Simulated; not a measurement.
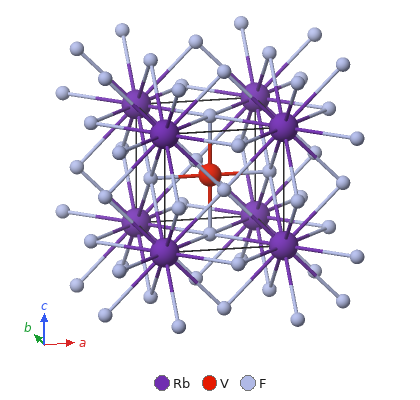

RbVF₃, space group Pm-3m (No. 221), a = 4.234 Å, b = 4.234 Å, c = 4.234 Å, α = 90.00°, β = 90.00°, γ = 90.00°. Origin: the end point of a relaxation with DFT PBE, scalar-relativistic, plane waves, PAW. Forms under 0.4 % of the area are left out.

> What shape follows from the Bravais–Friedel–Donnay–Harker rule?

The forms computed, by share of the surface:

```
 form  faces  d (Å)  share of area (%)
{100}      6  4.234              100.0
```

The crystal is roughly equant (blocky). Widths along a, b and c stand as 1.00 : 1.00 : 1.00.

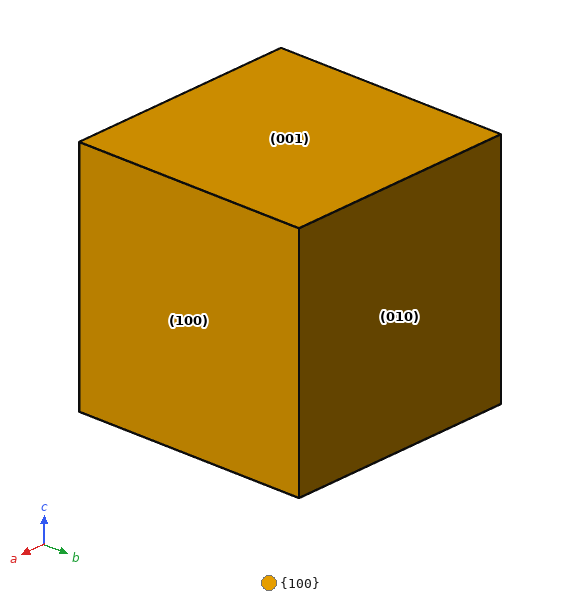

The computed shape, faces indexed. The rule is geometric and ignores bonding and growth conditions.

Run time: a run of the PBE cell relaxation behind this (5 atoms in its input) took 51 s (wall time) on one thread of Arm Neoverse V2, with a peak memory of 0.43 GiB. The host was shared, so the time is rough. The program was a development build.
